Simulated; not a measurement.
System: C, space group Fmmm (No. 69).

The given structure:
```xyz
8
Lattice="2.4455 0.0000 0.0000 0.0000 4.2335 0.0000 0.0000 0.0000 6.7353" Properties=species:S:1:pos:R:3 pbc="T T T"
C     1.2228    2.8224    3.3677
C     0.0000    3.5278    3.3677
C     1.2228    0.7057    0.0000
C     0.0000    1.4110    0.0000
C     0.0000    2.8224    0.0000
C     1.2228    3.5278    0.0000
C     0.0000    0.7057    3.3677
C     1.2228    1.4110    3.3677
```

Calculation: energy, stress and cell of a relaxed crystal along a series of strains, atoms and what the cell freedom names relaxed within the symmetry; plane waves with PAW datasets, Γ-centred k mesh; energies extrapolated to zero smearing. Level: LDA, no spin polarisation.

```csv
setting,value
wave cutoff,420 eV
k mesh,14×8×6
occupations,Gaussian
smearing width,0.1 eV
strain kind,biaxial in the ab plane
cell freedom,length and tilt of c free
```

Describe the result: the energy change and volume change against strain. The strain takes the values −3, −2, −1, 0, 1, 2, 3 %.

The energy rises on both sides of the starting structure, which is therefore the lowest of these points. The energy change is 68.34 meV/atom at strain −3 % and 58.56 meV/atom at 3 %; the lowest computed point is at strain 0 % (0.00 meV/atom), in a single well. The volume change rises from −6.85 % at strain −3 % to 6.17 % at 3 %. The solid is metallic at every point.

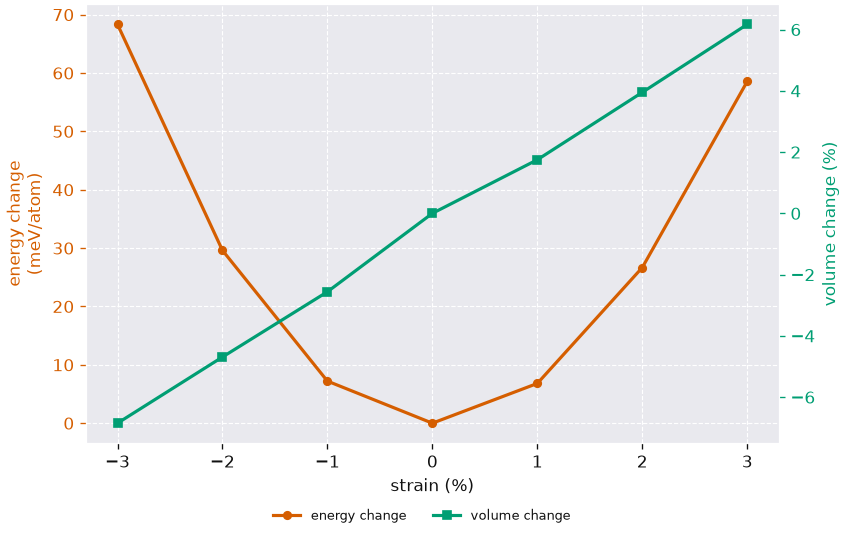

Caveats: given cell holds a small stress on this mesh.

Wall-clock times with 8 atoms in the input: LDA single point, 22 s on one thread of AMD EPYC 7R43 (Zen 3); LDA cell relaxation (6 runs), 70 s to 2.2 min each on one thread of Arm Neoverse V1. Launch command: `dft run input.yaml --threads 1 --pin off --max-ram 2560MiB --backend cpu --events-out ev --progress --plain --runs-dir out`. The times give a sense of scale, and aren't a controlled comparison. The hosts were shared with other jobs. The program was a development build.
